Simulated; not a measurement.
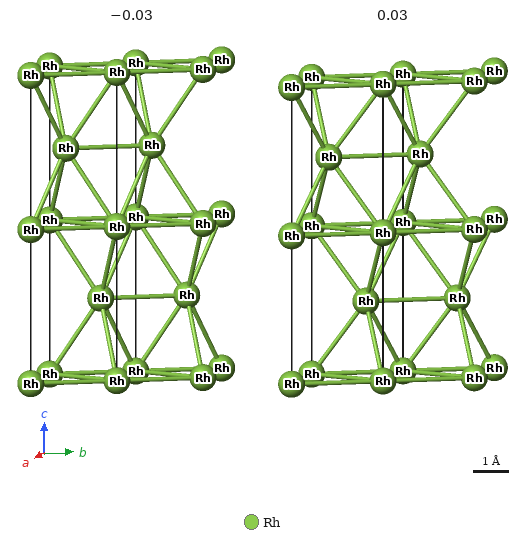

A crystal of Rh (set up in P6_3/mmc), under biaxial strain in the a–b plane (c relaxed, atoms fixed by symmetry), with energies (extrapolated to zero smearing) counted from the relaxed crystal, which is the row at zero. The picture shows the first and the last member. Style: ball-and-stick. Shown: the cell of the calculation, repeated 1 × 2 × 1 with one cell outlined, slightly off an axis.

Computed with an electronic-structure code: DFT PBEsol, scalar-relativistic, plane waves, PAW. Settings: plane-wave cutoff 420 eV; k-point mesh 24 × 24 × 6; occupations gaussian; smearing width 0.1 eV; no spin polarisation; force threshold 0.008 eV/Å.

| strain | energy (meV/atom) | a (Å) | c (Å) |
| --- | --- | --- | --- |
| −0.03 | 51.94 | 2.595 | 8.894 |
| −0.02 | 22.06 | 2.622 | 8.837 |
| −0.01 | 5.22 | 2.649 | 8.781 |
| 0.0 | 0.00 | 2.675 | 8.727 |
| 0.01 | 5.12 | 2.702 | 8.674 |
| 0.02 | ? | ? | ? |
| 0.03 | 41.11 | 2.756 | 8.563 |

Fill in the missing row.

Answer. A parabola through three neighbouring rows (0.0, 0.01, 0.03) gives, with Lagrange weights, (−0.3333)(0.00) + (1.0000)(5.12) + (0.3333)(41.11) = 18.82 meV/atom. The calculation gives 19.26 meV/atom (a = 2.729 Å, c = 8.619 Å). The estimate is 0.44 meV/atom too low. From the first member to the last: Rh–Rh 2.595 → 2.756 Å, Rh–Rh 2.681 → 2.667 Å.

The whole series:

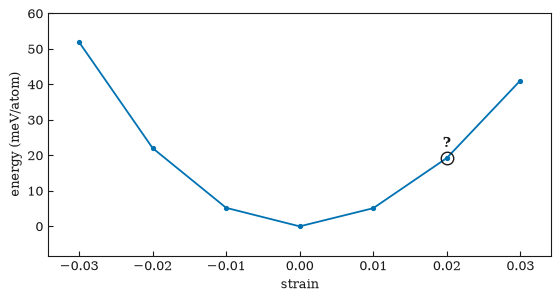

Wall times with 4 atoms in the input, where recorded: PBEsol single point, 16 s; PBEsol cell relaxation (6 runs), 75 to 84 s each. They ran on one thread of Arm Neoverse V2. Launch command: `dft run input.yaml --threads 1 --pin off --max-ram 2560MiB --backend cpu --events-out ev --progress --plain --runs-dir out`. This isn't a like-for-like benchmark. The hosts were shared, so the times are rough. The program was a development build.
